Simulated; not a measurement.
ZrB

The calculation's input:

```
crystal:
  lattice:
    - [0.0, 2.36859375, 2.36859375]
    - [2.325, 0.04359375, 2.325]
    - [2.325, 2.325, 0.04359375]
  atoms:
    - { symbol: Zr, position: [0.0, 0.0, 0.0] }
    - { symbol: B, position: [0.5, 0.5, 0.5] }
basis:
  ecutwfc: 420
kpoints:
  mp_grid: { grid: [18, 18, 18] }
hamiltonian:
  xc: pbesol
scf:
  occupations: { method: gaussian, width: 0.15 }
output:
  forces: true
  stress: true
  eigenvalues: true
  write_density: true
  write_potential: true
  elf: true
  volumetric_format: npy
```

Run with:

```sh
dft run input.yaml --threads 1 --pin off --max-ram 2560MiB --backend cpu --events-out ev --progress --plain --runs-dir out
```

Below, planes, directions and counts refer to the conventional cell (a = 3.23 Å, b = 3.35 Å, c = 4.65 Å, α = 90.00°, β = 90.00°, γ = 90.00°).

Space group Immm; changed on purpose from its base cell (strain +0.0375 x Voigt [0, 0, 0, 1, 0, 0], atoms carried along); computed pressure about 29 GPa in this cell; computed without spin polarisation.

Method: DFT PBEsol, scalar-relativistic, plane waves, PAW.

In a PAW calculation such maps are meaningful between the atoms, not at the nuclei.

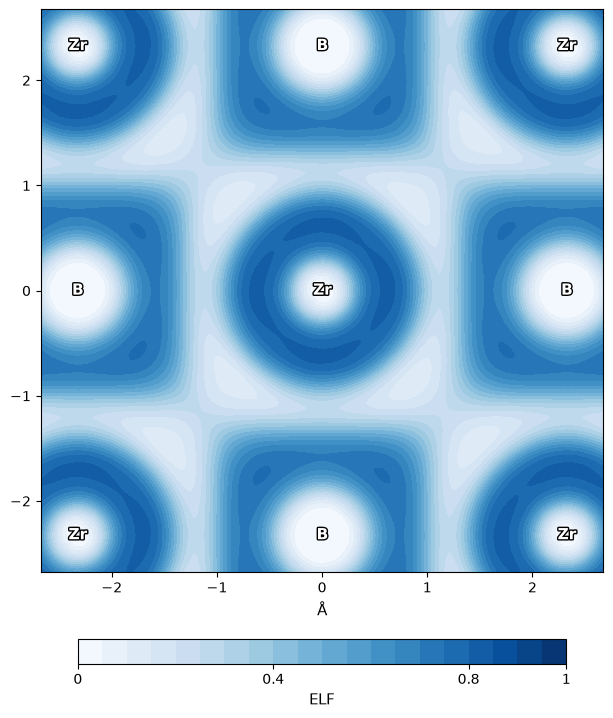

Figure 1. ELF on the (11̄0) plane of the conventional cell.

What does the map show?

Answer.
- Atoms in the plane: Zr and B.
- Zr–B (2.33 Å): the ELF peaks at about 0.70 in the valence shell of B, 0.7 Å from its nucleus, and drops to about 0.25 between the two atoms.
- The features right at Zr lie inside the PAW spheres, where the map follows smoothed inner orbitals and isn't to be read closely.

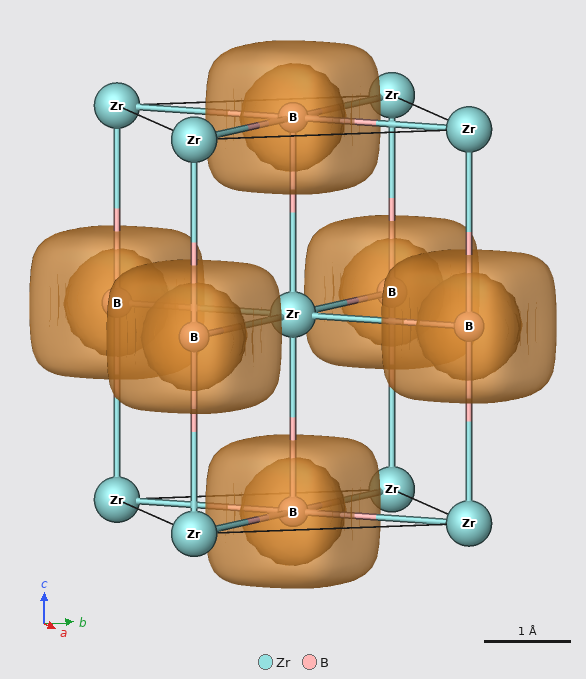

Figure 2. Isosurface of the electron localisation function at 0.65 (orange), seen slightly off an axis. Core shells and regions of very low density are left out. Sticks mark near contacts.

What do the ELF domains correspond to?

Answer. At this value the surface marks out two regions wrapped around B (the valence shell of each), counted in one cell of 4 atoms. Any copies at cell faces, edges or corners count once.

Metal or insulator at this level of theory?

Answer. It has no gap at the Fermi level at this level of theory.

The PBEsol single point behind this (2 atoms in its input) took 14 s of wall time on one thread of Arm Neoverse V2, with a peak memory of 0.51 GiB. The host was shared, and the program was a development build.
